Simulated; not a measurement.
Read the following structure.

```
CELL_PARAMETERS angstrom
3.14617 0.00000 0.00000
-1.57308 2.72466 0.00000
0.00000 0.00000 30.44180
ATOMIC_POSITIONS crystal
W 0.66667 0.33333 0.39582
W 0.66667 0.33333 0.81252
W 0.33333 0.66667 0.18748
W 0.33333 0.66667 0.60418
S 0.66667 0.33333 0.13602
S 0.66667 0.33333 0.55269
S 0.33333 0.66667 0.34433
S 0.33333 0.66667 0.76103
S 0.66667 0.33333 0.23897
S 0.66667 0.33333 0.65567
S 0.33333 0.66667 0.44731
S 0.33333 0.66667 0.86398
```

Q: Say what kind of structure these coordinates give.

A: This is WS2. The cell comprises 4 formula units: 4 W, 8 S. Each W atom is coordinated by six S in a trigonal prismatic arrangement at 2.40 Å. The coordination shell of S holds three W in a trigonal pyramidal arrangement at 2.40 Å. Some metal-metal contacts may not be counted. The contacts within bonding distance build WS2 layers parallel to (001).

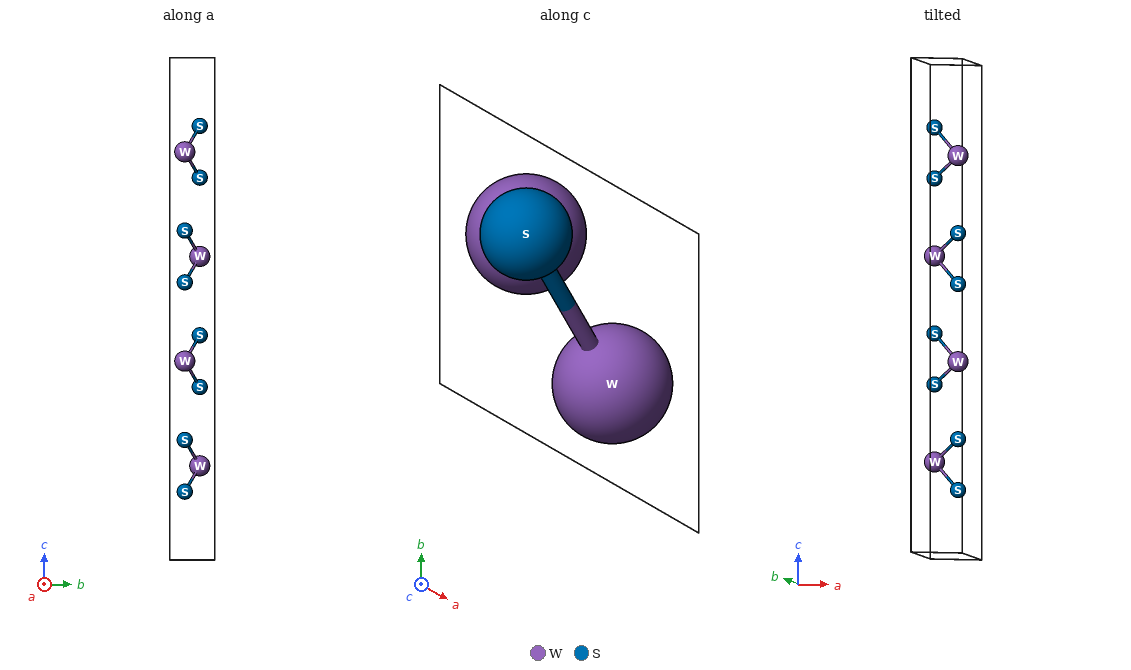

A ball-and-stick rendering, viewed along the a axis, along the c axis and slightly off an axis. The parallelepiped is the simulation cell. Colours: tungsten purple, sulfur blue.

It goes back to a structure listed in the Materials Project. It was relaxed at fixed volume with DFT PBEsol, scalar-relativistic, plane waves, PAW.

Run time: the PBEsol fixed-volume relaxation behind this (12 atoms in its input) needed 77 s on 2 threads of Arm Neoverse V1, with a peak memory of 0.67 GiB. The command was `dft run input.yaml --threads 2 --pin off --max-ram 5120MiB --backend cpu --events-out ev --progress --plain --runs-dir out`. The host was shared, and the program was a development build.
